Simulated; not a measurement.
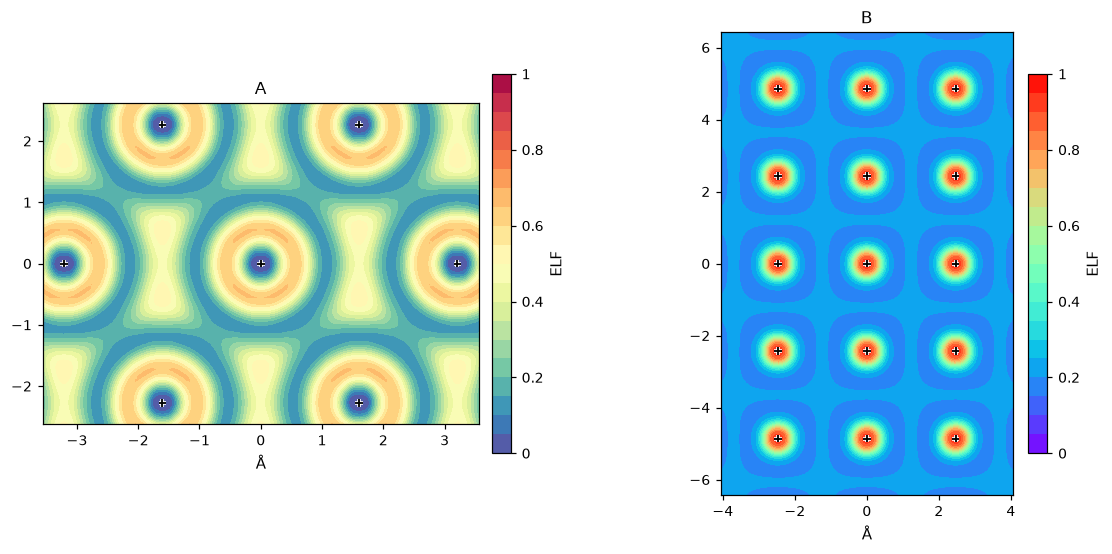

The electron localisation function of 2 systems, each on a plane through atoms (crosses mark nuclei in the plane).

The calculation used an electronic-structure code, DFT PBEsol, scalar-relativistic, plane waves, PAW.

System 1: Cu, the (101) plane of the calculation cell. Space group Cmcm; a cell that goes back to a database of computed crystals (as listed there, or changed since), not necessarily the ambient phase; computed without spin polarisation.

```yaml
crystal:
  lattice:
    - [-1.21480, -3.95985, 0.00000]
    - [0.00000, 0.00000, -2.46771]
    - [10.93318, -3.95985, 0.00000]
  atoms:
    - { symbol: Cu, position: [0.24094, 0.75000, 0.02677] }
    - { symbol: Cu, position: [0.04094, 0.75000, 0.22677] }
    - { symbol: Cu, position: [0.84094, 0.75000, 0.42677] }
    - { symbol: Cu, position: [0.64094, 0.75000, 0.62677] }
    - { symbol: Cu, position: [0.44094, 0.75000, 0.82677] }
    - { symbol: Cu, position: [0.55906, 0.25000, 0.17323] }
    - { symbol: Cu, position: [0.35906, 0.25000, 0.37323] }
    - { symbol: Cu, position: [0.15906, 0.25000, 0.57323] }
    - { symbol: Cu, position: [0.95906, 0.25000, 0.77323] }
    - { symbol: Cu, position: [0.75906, 0.25000, 0.97323] }
```

System 2: Ti, the (110) plane of the conventional cell. Space group Im-3m; computed without spin polarisation.

```xyz
2
Lattice="3.2102 0.0000 0.0000 0.0000 3.2102 0.0000 0.0000 0.0000 3.2102" Properties=species:S:1:pos:R:3 pbc="T T T"
Ti    0.0000    0.0000    0.0000
Ti    1.6051    1.6051    1.6051
```

### Match each panel to its system.

Panel A is system 2, Ti: the plane holds Ti. Ti–Ti (2.78 Å): the ELF is about 0.20 at the midpoint; no shared electron pair shows on this line. Panel B is system 1, Cu: the plane holds Cu. Cu–Cu (2.43 Å): the ELF is about 0.20 at the midpoint: no localised pair shows between them.

Wall times: PBEsol cell relaxation, 13 s on one thread of Arm Neoverse V1; PBEsol single point (10 atoms), 4.4 min on 2 threads of Intel Xeon Platinum 8259CL (Skylake/Cascade Lake). Launch command of the longer: `dft run input.yaml --threads 2 --pin off --max-ram 5120MiB --backend cpu --events-out ev --progress --plain --runs-dir out`. The times give a sense of scale, and aren't a controlled comparison. The hosts were shared with other jobs. The program was a development build.
